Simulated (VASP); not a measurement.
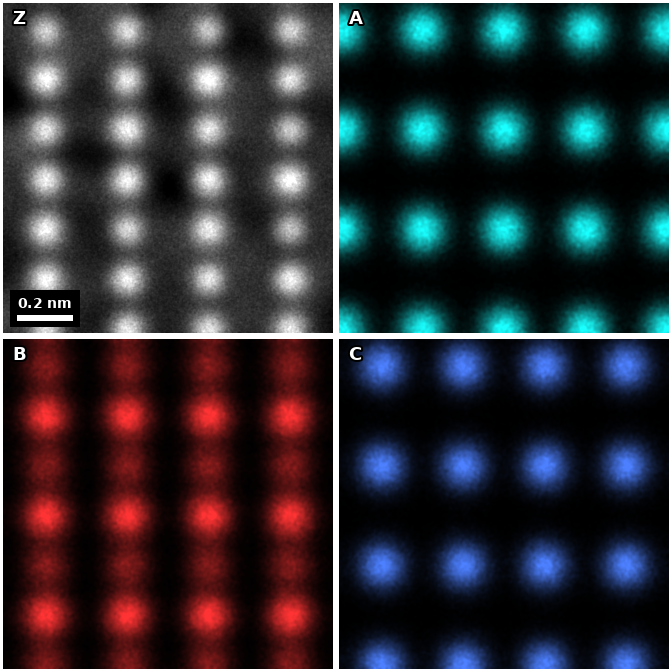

La₃InN (Pm-3m, No. 221) along [211]. Panel Z: Simulation: incoherent imaging, intensity Z^1.7 per atom, probe width 1.01 Å, thin sample. The probe carries 15 % of its weight in a tail 2.5 times as wide. Shot noise and the speckle of an amorphous layer were added. The other panels are simulated element maps (the number of atoms of one element along the beam, blurred by 1.3 Å, with counting noise; each on its own scale, no channelling). Structure: an entry of the Crystallography Open Database, as set up for an electronic-structure calculation.

```cif
data_structure
_symmetry_space_group_name_H-M 'Pm-3m'
_symmetry_Int_Tables_number 221
_cell_length_a 5.1275
_cell_length_b 5.1275
_cell_length_c 5.1275
_cell_angle_alpha 90.000
_cell_angle_beta 90.000
_cell_angle_gamma 90.000
_cell_volume 134.81
loop_
_atom_site_label
_atom_site_type_symbol
_atom_site_symmetry_multiplicity
_atom_site_Wyckoff_symbol
_atom_site_fract_x
_atom_site_fract_y
_atom_site_fract_z
_atom_site_occupancy
La1 La 3 c 0.50000 0.00000 0.50000 1
In1 In 1 a 0.00000 0.00000 0.00000 1
N1 N 1 b 0.50000 0.50000 0.50000 1
```

**Which element does each lettered map show?**

A: N, B: La, C: In. The projected cell (2.96 × 3.63 Å, 90°) holds 3 columns: 1 of La, 1 of La + In and 1 of N. Columns shared by several elements: La + In.

Run time: the PBE single point behind this (5 atoms in its input) took 48 s on one MPI rank of AMD EPYC 9R45 (Zen 5). Launch command: `mpirun -np 1 vasp_std > vasp.out`. The host was shared, so the time is rough.
